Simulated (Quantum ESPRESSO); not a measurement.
**GaCo: 7 runs along one coordinate**

System: GaCo (Pm-3m, 2 atoms in the cell).
Method: Kohn-Sham DFT of a periodic cell, PBE, SSSP 1.3 efficiency PBE, spin-polarised (Quantum ESPRESSO 7.5).

The 7 runs differ only in the geometry, by an even scaling of the cell at fixed fractional positions. The structure derives from an entry of the Crystallography Open Database.

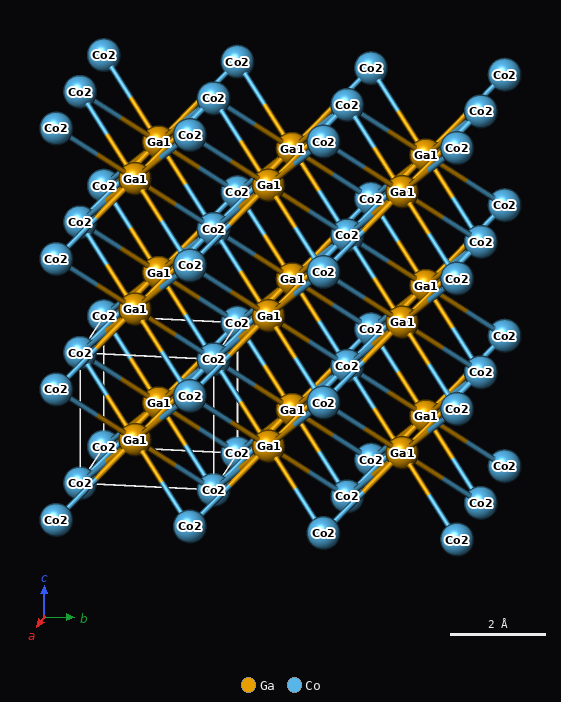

Figure 1. The structure of run 4 (ball-and-stick view of the cell of the calculation, repeated 2 × 3 × 3, seen slightly off an axis; atoms are numbered from 1 in the order of the input).

## Input of run 4
```
&CONTROL
  calculation = 'scf'
  prefix = 'pwscf'
  outdir = './tmp'
  pseudo_dir = './pseudo'
  tprnfor = .true.
  tstress = .true.
  disk_io = 'low'
/
&SYSTEM
  ibrav = 0
  nat = 2
  ntyp = 2
  ecutwfc = 70
  ecutrho = 560
  nbnd = 25
  occupations = 'smearing'
  smearing = 'fd'
  degauss = 0.00367493
  nspin = 2
  starting_magnetization(1) = 0
  starting_magnetization(2) = 0.1176
/
&ELECTRONS
  conv_thr = 4d-10
  electron_maxstep = 120
  mixing_beta = 0.3
/
ATOMIC_SPECIES
Ga    69.7230 Ga.pbe-dn-kjpaw_psl.1.0.0.UPF
Co    58.9332 Co_pbe_v1.2.uspp.F.UPF
CELL_PARAMETERS angstrom
   2.8780000000    0.0000000000    0.0000000000
   0.0000000000    2.8780000000    0.0000000000
   0.0000000000    0.0000000000    2.8780000000
ATOMIC_POSITIONS crystal
Ga     0.5000000000    0.5000000000    0.5000000000
Co     0.0000000000    0.0000000000    0.0000000000
K_POINTS automatic
9 9 9 0 0 0
```

## File pp_density.in of run 4
```
&INPUTPP
  prefix = 'pwscf'
  outdir = './tmp'
  filplot = 'density.dat'
  plot_num = 0
/
&PLOT
  nfile = 1
  filepp(1) = 'density.dat'
  iflag = 3
  output_format = 6
  fileout = 'density.cube'
/
```

## File pp_potential.in of run 4
```
&INPUTPP
  prefix = 'pwscf'
  outdir = './tmp'
  filplot = 'potential.dat'
  plot_num = 11
/
&PLOT
  nfile = 1
  filepp(1) = 'potential.dat'
  iflag = 3
  output_format = 6
  fileout = 'potential.cube'
/
```

## File pp_spin.in of run 4
```
&INPUTPP
  prefix = 'pwscf'
  outdir = './tmp'
  filplot = 'spin.dat'
  plot_num = 6
/
&PLOT
  nfile = 1
  filepp(1) = 'spin.dat'
  iflag = 3
  output_format = 6
  fileout = 'spin.cube'
/
```

Command:
```bash
OMP_NUM_THREADS=2 pw.x -in pw.in > pw.out
OMP_NUM_THREADS=2 pp.x -in pp_density.in > pp_density.out
OMP_NUM_THREADS=2 pp.x -in pp_potential.in > pp_potential.out
OMP_NUM_THREADS=2 pp.x -in pp_spin.in > pp_spin.out
```

Run 5 has the same physical settings and fractional positions; its lattice vectors (Å) are:
```
   2.897060    0.000000    0.000000
   0.000000    2.897060    0.000000
   0.000000    0.000000    2.897060
```

## Results, with one run withheld

| run | volume per atom (Å³) | free energy per atom, from the lowest run given (meV) | pressure (GPa) |
| --- | --- | --- | --- |
| 1 | 11.204 | 31.40 | 13.15 |
| 2 | 11.442 | 14.39 | 8.38 |
| 3 | 11.681 | 4.17 | 4.11 |
| 4 | 11.919 | 0.00 | 0.30 |
| 5 | 12.157 | ? | ? |
| 6 | 12.396 | 7.33 | −6.14 |
| 7 | 12.634 | 17.70 | −8.85 |

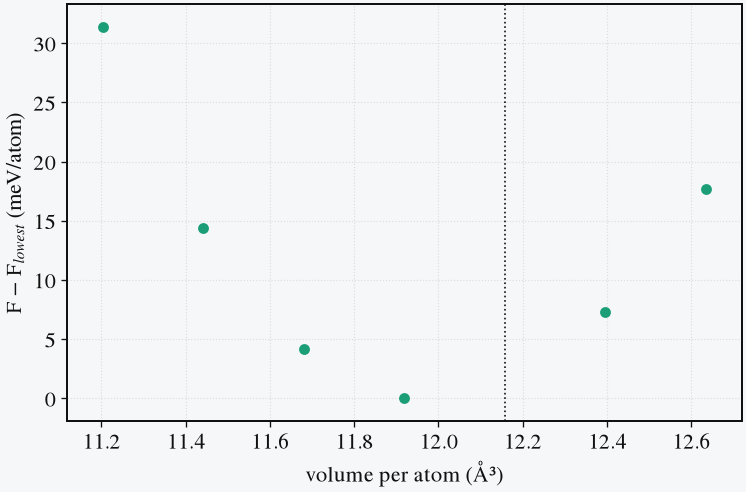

Figure 2. Free energy per atom of the runs given; the dotted line marks run 5.

Fit the runs given and predict run 5.

A cubic polynomial in V^(−2/3) (the Birch–Murnaghan form), fitted to the 6 runs given, misses them by at most 0.01 meV per atom. With x = V^(−2/3) − 0.19227 Å⁻², it reads F = 0.49222 + 1040.7 x + 4.1163e+05 x² + 7.6553e+05 x³ (meV per atom). At run 5 it gives 1.24 meV per atom, and the run itself gives 1.21. The slope of the fit gives a pressure −dF/dV of −2.52 GPa there, and the run prints −3.11 GPa. The two needn't agree exactly: the fit is approximate, and the printed stress carries an error of its own. The fit has its minimum at 11.980 Å³ per atom, where V d²F/dV² gives 177 GPa: the bulk modulus at this level, since symmetry fixes the shape and the positions.

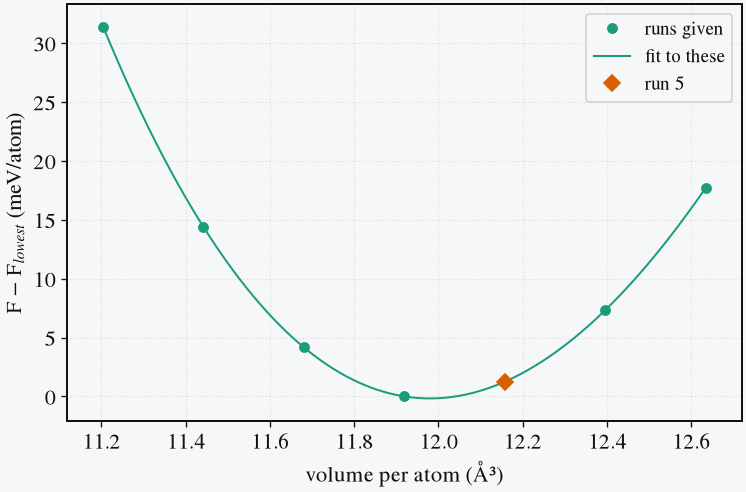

Figure 3. The fit and the withheld run.

## Some lines of the output (run 5)
```
[...]
     total energy              =    -576.45044687 Ry
     total energy              =    -576.45024877 Ry
     total energy              =    -576.45050129 Ry
     total energy              =    -576.45051580 Ry
     total energy              =    -576.45051422 Ry
     total energy              =    -576.45051607 Ry
     total energy              =    -576.45051601 Ry
     total energy              =    -576.45051618 Ry
     total energy              =    -576.45051619 Ry
     the Fermi energy is    16.4294 ev
!    total energy              =    -576.45051620 Ry
     The total energy is F=E-TS. E is the sum of the following terms:
     Computing stress (Cartesian axis) and pressure
          total   stress  (Ry/bohr**3)                   (kbar)     P=      -31.06
```

Run times: 6 of the runs behind this (PBE single point; inputs of 2 atoms) took 3 to 5.3 min of wall time each (median 3.3 min), on 2 threads of Arm Neoverse V1. The hosts were shared, so the times are rough.
